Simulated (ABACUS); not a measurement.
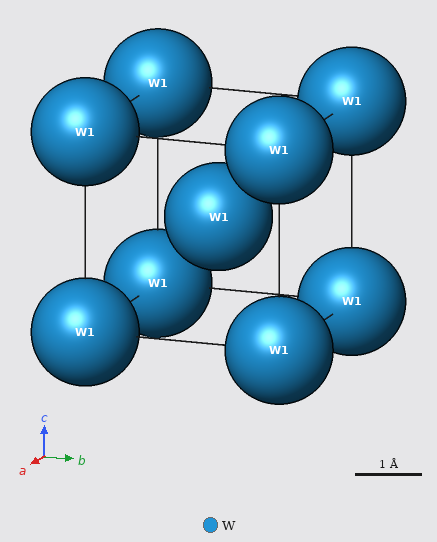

The structure (spheres-only view of the cell 2 times as large as that of the calculation, set on its symmetry axes, seen slightly off an axis; atoms are numbered from 1 in the order of the input).

## Electronic-structure run, with input and output: W (part 1 of 2)

System: W (Im-3m, 1 atom in the cell).
Method: Kohn-Sham DFT of a periodic cell, rPW86PBE, SG15 ONCV 1.2 PBE, no spin polarisation (ABACUS 3.10.1).

The structure derives from an entry of the Crystallography Open Database.

The program's output
```
ABACUS v3.10.1

               Atomic-orbital Based Ab-initio Computation at UStc

 ------------------------------------------------------------------------------------

 READING GENERAL INFORMATION
                           global_out_dir = OUT.W/
                           global_in_card = INPUT
                               pseudo_dir = ./
                              orbital_dir =
                                    DSIZE = 4
                                    GSIZE = 1

 READING UNITCELL INFORMATION
                                    ntype = 1
                  lattice constant (Bohr) = 1.88973
              lattice constant (Angstrom) = 1

 READING ATOM TYPE 1
                               atom label = W
                      L=0, number of zeta = 1
                      L=1, number of zeta = 1
                      L=2, number of zeta = 1
             number of atom for this type = 1

                        TOTAL ATOM NUMBER = 1
CARTESIAN COORDINATES ( UNIT =       1.889726124600 Bohr ).
    atom                   x                   y                   z     mag                  vx                  vy                  vz
tauc_W1            0.0000000000        0.0000000000        0.0000000000  0.0000        0.0000000000        0.0000000000        0.0000000000

                          Volume (Bohr^3) = 106.945
                             Volume (A^3) = 15.8476

 Lattice vectors: (Cartesian coordinate: in unit of a_0)
             -1.58234            +1.58234            +1.58234
             +1.58234            -1.58234            +1.58234
             +1.58234            +1.58234            -1.58234
 Reciprocal vectors: (Cartesian coordinate: in unit of 2 pi/a_0)
                   +0           +0.315987           +0.315987
            +0.315987                  +0           +0.315987
            +0.315987           +0.315987                  +0
 The esolver type has been set to : ksdft_pw

                PAO radial cut off (Bohr) = 7

 Read in pseudopotential file is W_ONCV_PBE-1.2.upf
                     pseudopotential type = NC
          exchange-correlation functional = PBE
                 nonlocal core correction = 0
                        valence electrons = 28
                                     lmax = 3
                           number of zeta = 0
                     number of projectors = 8
                           L of projector = 0
                           L of projector = 0
                           L of projector = 1
                           L of projector = 1
                           L of projector = 2
                           L of projector = 2
                           L of projector = 3
                           L of projector = 3
 XC functional updated to : GGA_X_RPW86+GGA_C_PBE
          exchange-correlation functional = GGA_X_RPW86+GGA_C_PBE
     initial pseudo atomic orbital number = 0

 SETUP THE ELECTRONS NUMBER
             electron number of element W = 28
       total electron number of element W = 28
            AUTOSET number of electrons:  = 28
                           occupied bands = 14
                                   NBANDS = 24
                                   NLOCAL = 9

%%%%%%%%%%%%%%%%%%%%%%%%%%%%%%%%%%%%%%%%%%%%%%%%%%%%%%%%%%%%%%%%%%%%%%%%%%%%%%%%%%%%%%%%%%%%%%%%%%%%%%%%%%
 Warning: the number of valence electrons in pseudopotential > 6 for W: [Xe] 4f14 5d4 6s2
 Pseudopotentials with additional electrons can yield (more) accurate outcomes, but may be less efficient.
 If you're confident that your chosen pseudopotential is appropriate, you can safely ignore this warning.
%%%%%%%%%%%%%%%%%%%%%%%%%%%%%%%%%%%%%%%%%%%%%%%%%%%%%%%%%%%%%%%%%%%%%%%%%%%%%%%%%%%%%%%%%%%%%%%%%%%%%%%%%%

 SETUP THE PLANE WAVE BASIS
 energy cutoff for charge/potential (unit:Ry) = 296
            fft grid for charge/potential = [ 30, 30, 30 ]
                        fft grid division = [ 1, 1, 1 ]
        big fft grid for charge/potential = [ 30, 30, 30 ]
                                     nbxx = 27000
                                     nrxx = 27000

 SETUP PLANE WAVES FOR CHARGE/POTENTIAL
                    number of plane waves = 9213
                         number of sticks = 603

 PARALLEL PW FOR CHARGE/POTENTIAL
     PROC   COLUMNS(POT)             PW
        1            603           9213
 --------------- sum -------------------
        1            603           9213
                            number of |g| = 125
                                  max |g| = 26.7592
                                  min |g| = 0

----------- Double Check Mixing Parameters Begin ------------
mixing_type: broyden
mixing_beta: 0.7
mixing_gg0: 1
mixing_gg0_min: 0.1
mixing_ndim: 8
----------- Double Check Mixing Parameters End ------------

 LATTICE VECTORS: (CARTESIAN COORDINATE: IN UNIT OF A0)
             -1.58234            +1.58234            +1.58234
             +1.58234            -1.58234            +1.58234
             +1.58234            +1.58234            -1.58234
                       right hand lattice = 1
                                   NORM_A = 2.7407
                                   NORM_B = 2.7407
                                   NORM_C = 2.7407
                           ALPHA (DEGREE) = 109.471
                           BETA  (DEGREE) = 109.471
                           GAMMA (DEGREE) = 109.471

 The lattice vectors have been changed (STRU_SIMPLE.cif)

(for optimal symmetric configuration:)
                             BRAVAIS TYPE = 2
                     BRAVAIS LATTICE NAME = 02. Cubic I (body-centered)
                                    ibrav = 2
                                    IBRAV = 2
                                  BRAVAIS = BODY CENTERED CUBIC
                       LATTICE CONSTANT A = 3.16469
Original cell was already a primitive cell.
                        ROTATION MATRICES = 48
              PURE POINT GROUP OPERATIONS = 48
                   SPACE GROUP OPERATIONS = 48
                              POINT GROUP = O_h
               POINT GROUP IN SPACE GROUP = O_h

 SETUP K-POINTS
                                    nspin = 1
                   Input type of k points = Monkhorst-Pack(Gamma)
                                   nkstot = 1000
                       right hand lattice = 1
(for reciprocal lattice: )
                             BRAVAIS TYPE = 3
                     BRAVAIS LATTICE NAME = 03. Cubic F (face-centered)
                                    ibrav = 3
                       right hand lattice = 1
(for k-lattice: )
                             BRAVAIS TYPE = 3
                     BRAVAIS LATTICE NAME = 03. Cubic F (face-centered)
                                    ibrav = 3
                       right hand lattice = 1
                        ROTATION MATRICES = 48
                               nkstot_ibz = 47
K-POINTS REDUCTION ACCORDING TO SYMMETRY
     IBZ    DIRECT_X    DIRECT_Y    DIRECT_Z  WEIGHT  ibz2bz
       1  0.00000000  0.00000000  0.00000000  0.0010       0
       2 -0.10000000  0.10000000  0.00000000  0.0120       1
       3 -0.20000000  0.20000000  0.00000000  0.0120       2
       4 -0.30000000  0.30000000  0.00000000  0.0120       3
       5 -0.40000000  0.40000000  0.00000000  0.0120       4
       6  0.50000000  0.50000000  0.00000000  0.0060       5
       7  0.10000000  0.10000000 -0.20000000  0.0240      11
       8 -0.10000000 -0.20000000  0.30000000  0.0480      12
       9 -0.40000000  0.30000000  0.10000000  0.0480      13
      10  0.50000000  0.40000000  0.10000000  0.0480      14
      11 -0.20000000 -0.20000000  0.40000000  0.0240      22
      12  0.50000000  0.30000000  0.20000000  0.0480      23
      13  0.40000000  0.40000000  0.20000000  0.0240      24
      14  0.40000000  0.30000000  0.30000000  0.0240      33
      15 -0.10000000 -0.10000000  0.30000000  0.0080     111
      16 -0.10000000 -0.20000000  0.40000000  0.0240     112
      17  0.50000000  0.30000000  0.10000000  0.0240     113
      18  0.40000000  0.40000000  0.10000000  0.0120     114
      19 -0.10000000  0.10000000  0.10000000  0.0060     119
      20  0.50000000  0.20000000  0.20000000  0.0240     122
      21  0.40000000  0.30000000  0.20000000  0.0480     123
      22 -0.20000000  0.20000000  0.10000000  0.0240     128
      23  0.30000000  0.30000000  0.30000000  0.0080     133
      24 -0.30000000  0.30000000  0.10000000  0.0240     137
      25 -0.30000000  0.20000000  0.20000000  0.0240     138
      26 -0.40000000  0.40000000  0.10000000  0.0240     146
      27 -0.40000000  0.30000000  0.20000000  0.0480     147
      28  0.50000000  0.50000000  0.10000000  0.0120     155
      29  0.50000000  0.40000000  0.20000000  0.0480     156
      30  0.50000000  0.30000000  0.30000000  0.0240     157
[... 17 further k points ...]

                               nkstot now = 47
[... K-POINTS DIRECT COORDINATES: 47 rows ...]

           k-point number in this process = 12
       minimum distributed K point number = 11
[... stars of the k points ...]

[... K-POINTS CARTESIAN COORDINATES: 12 rows ...]

[... K-POINTS DIRECT COORDINATES: 12 rows ...]

 SETUP PLANE WAVES FOR WAVE FUNCTIONS
     energy cutoff for wavefunc (unit:Ry) = 74
              fft grid for wave functions = [ 30, 30, 30 ]
                    number of plane waves = 1745
                         number of sticks = 201

 PARALLEL PW FOR WAVE FUNCTIONS
     PROC   COLUMNS(POT)             PW
        1            201           1745
 --------------- sum -------------------
        1            201           1745

 SETUP NONLOCAL PSEUDOPOTENTIALS IN PLANE WAVE BASIS
 W non-local projectors:
 projector 1 L=0
 projector 2 L=0
 projector 3 L=1
 projector 4 L=1
 projector 5 L=2
 projector 6 L=2
 projector 7 L=3
 projector 8 L=3
      TOTAL NUMBER OF NONLOCAL PROJECTORS = 32

 Init Non-Local PseudoPotential table :
 Init Non-Local-Pseudopotential done.

                                     npwx = 1157

 -------------------------------------------
 SELF-CONSISTENT
 -------------------------------------------
                                 init_chg = atomic

 PW ALGORITHM --------------- ION=   1  ELEC=   1--------------------------------
 Notice: Threshold on eigenvalues was too large.
 hsover_error=0.28 > DRHO=0.0579185
 Origin diag ethr = 0.01
 New diag ethr = 0.000206852

 Density error is 0.057530288007
                          Error Threshold = 0.000206851935967
----------------------------------------------------------
     Energy           Rydberg                 eV
----------------------------------------------------------
 E_KohnSham     -544.2743899765      -7405.2329791538
 E_Harris       -548.2534300089      -7459.3705961657
 E_Fermi        2.6595115595         36.1845111063
----------------------------------------------------------

 PW ALGORITHM --------------- ION=   1  ELEC=   2--------------------------------

 Density error is 0.0040674279711
                          Error Threshold = 0.000205465314311
----------------------------------------------------------
     Energy           Rydberg                 eV
----------------------------------------------------------
 E_KohnSham     -544.2880762430      -7405.4191903629
 E_Harris       -543.5316942975      -7395.1280860404
 E_Fermi        2.6137126848         35.5613854477
----------------------------------------------------------
```

Launch command: `OMP_NUM_THREADS=1 mpirun -np 4 abacus > log`.
